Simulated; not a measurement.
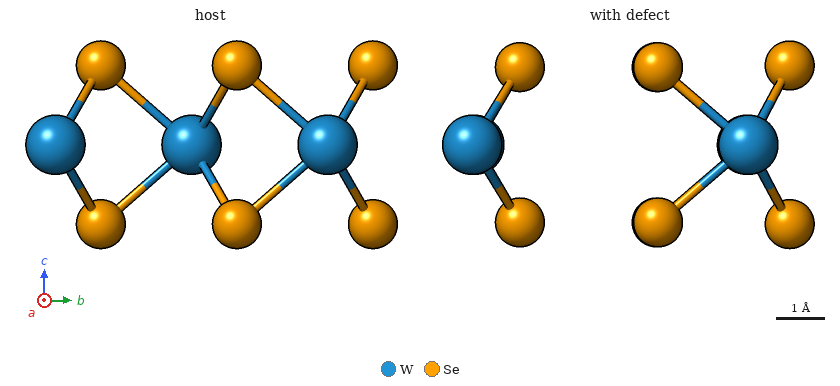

Left: perfect WSe2. Right: the same region with one point defect, after relaxing the atoms in a supercell of 42 sites. Style: ball-and-stick. Shown: the atoms within 4.6 Å of one point, in a slice 5.0 Å thick across the line of sight, along the a axis.

Level of theory: DFT PBE, scalar-relativistic, plane waves, PAW. Settings: plane-wave cutoff 420 eV; k-point mesh 2 × 2 × 2; occupations gaussian; smearing width 0.01 eV; collinear spin. The cell is small and the k-mesh coarse, so the numbers are rough. The axes drawn are those of the host's conventional cell.

What kind of defect was made?

A tungsten atom is taken out (a vacancy).

The charge state of the cell is 0.

What does the relaxation do around it?

Around the empty W site the host had 6 Se at 2.55 Å; after relaxation the nearest atoms are 6 Se at 2.54 Å. Of the host's atoms, a tungsten atom moves furthest from its site, by 0.07 Å. The cell's net moment is 2.50 μB. Relaxing the atoms from the host's sites lowers the energy by 0.13 eV. At a tolerance of 0.02 Å the relaxed supercell has space group P-6.

Limits of the set-up: layers or molecules are held without a dispersion correction, so any spacing between them is unreliable.

Wall times, where recorded: PBE single point (42 atoms), 29 s; PBE relaxation (41 atoms), 7.6 min. They ran on 4 threads of Arm Neoverse V2. Launch command: `dft run input.yaml --threads 4 --pin off --max-ram 10240MiB --backend cpu --events-out ev --progress --plain --runs-dir out`. This isn't a like-for-like benchmark. The machines were shared, and the program was a development build.
